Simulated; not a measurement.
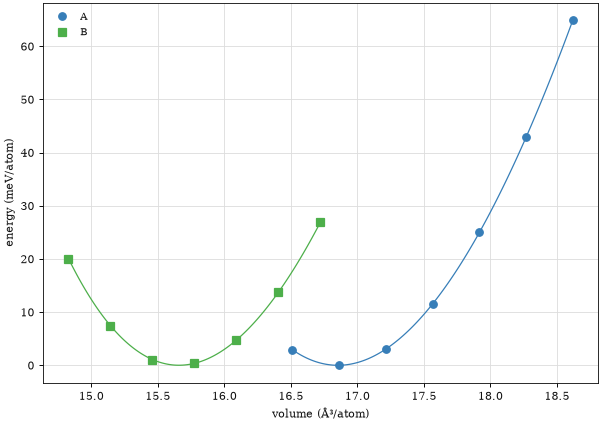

The figure compares two calculations of the energy against volume, each curve from its own zero. The first is for Ti₃Nb, space group I4/mmm (No. 139).

The cell holds 4 atoms.

Calculation: plane-wave DFT, no spin polarisation; energies at scaled volumes of the given cell, shape and fractions fixed, counted from the fit's minimum, third-order Birch-Murnaghan fit. Level: PBEsol.

```tsv
setting	value
k mesh	9×9×9
occupations	Fermi–Dirac
smearing width	0.05 eV
potentials	built-in PAW
wave cutoff	420 eV
density cutoff	1680 eV
```

In the second, Ti is replaced by Al on all its sites, which gives NbAl₃ in the same structure.

Which of A and B is the second calculation, and what did the change do?

B. The equilibrium volume falls from 16.85 to 15.66 Å³/atom (−7.1 %) and the bulk modulus hardly changes (131 and 133 GPa).

For both, limits of the calculation: the atomic fractions, and in a volume scan the shape, are frozen while scaling, which makes layered, chain and framework solids too stiff.

V0 and the bulk modulus come from third-order Birch–Murnaghan fits.

Two timed runs behind this (PBEsol equation of state; inputs of 4 atoms) took 40 s of wall time each, on one thread of Intel Xeon at 2.3 GHz. The hosts were shared, so the times are rough. The program was a development build.
